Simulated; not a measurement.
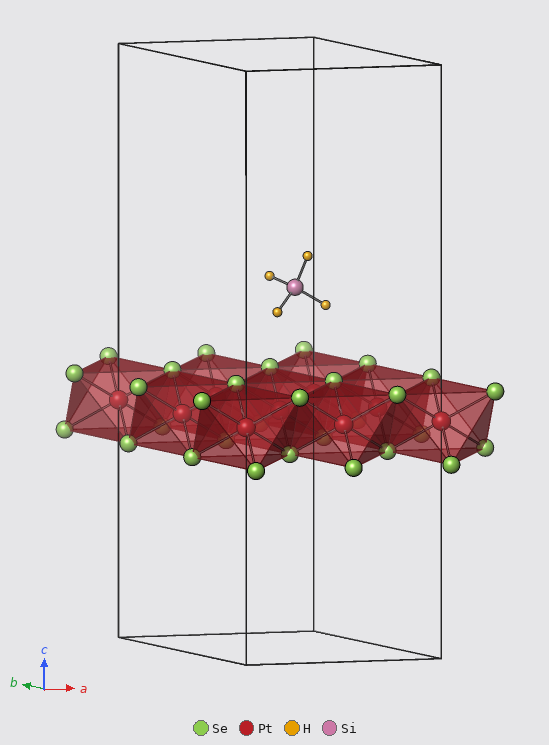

A polyhedral rendering, viewed from the side at a slight tilt. The parallelepiped is the simulation cell. Some atoms of the next cells are drawn as well.

SiH₄Pt₄Se₈, a = 7.54 Å, b = 7.54 Å, c = 22.97 Å, α = 90.00°, β = 90.00°, γ = 120.00°.

Electronic-structure method: DFT PBE+D3(BJ), scalar-relativistic, plane waves, PAW. Parameters: a 420 eV plane-wave basis, the zone sampled with 3×3×1 points, Gaussian smearing of 0.1 eV, no spin polarisation.

**What is the electronic character?**

A semiconductor at this level, with a gap of 1.63 eV on the k-mesh (the true edges may lie between mesh points, so the gap can be somewhat smaller).

Starting structure: a structure as deposited in the Crystallography Open Database, from which, or from its relaxed cell, a slab was cut and an adsorbate added. The atoms were relaxed in a fixed cell with DFT PBE+D3(BJ), scalar-relativistic, plane waves, PAW, but for four held in place.

Cost: the PBE+D3(BJ) relaxation behind this (17 atoms in its input) took 5.6 min (wall time) on 4 threads of Intel Xeon Platinum 8259CL (Skylake/Cascade Lake), with a peak memory of 3.1 GiB. The host was shared with other jobs. The program was a development build.
